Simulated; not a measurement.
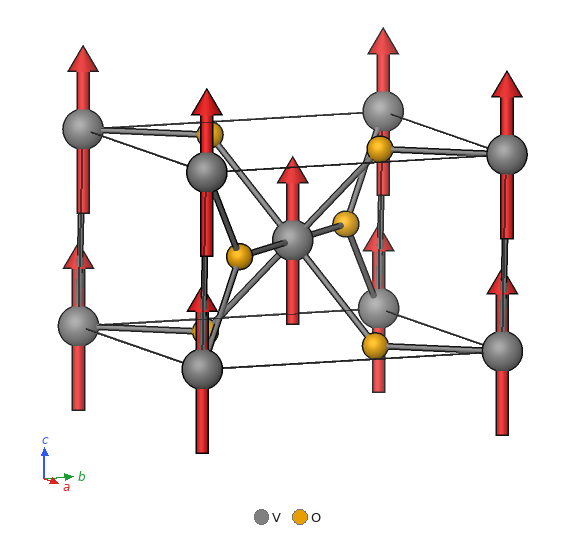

Ball-and-stick drawing of the structure, looking slightly off an axis. The wireframe shows the simulation cell. Arrows are the site magnetic moments above 0.25 μB (those induced on non-metal atoms are left out); longer means larger, and red and blue are up and down (without spin-orbit coupling the axis itself is arbitrary).

This is the state reached for VO2. Level of theory and settings: DFT PBEsol, scalar-relativistic, plane waves, PAW, wavefunction cutoff 420 eV, k-mesh 8×8×12, Gaussian smearing of 0.1 eV, collinear spins.

### What is the magnetic arrangement?

Ferromagnetic (within this cell). Site moments: 2 V +0.8 μB. The net spin moment of the whole cell is 2.0 μB, including what lies between the atoms and on sites without an arrow.

The cell started as a structure listed in the Materials Project. Later steps of the study changed the cell or its atoms. The atoms were relaxed in a fixed cell with DFT PBEsol, scalar-relativistic, plane waves, PAW.

The PBEsol relaxation behind this (6 atoms in its input) needed 70 s of wall time on one thread of AMD EPYC 9R45 (Zen 5), with a peak memory of 0.92 GiB. The host was shared with other jobs. The program was a development build.
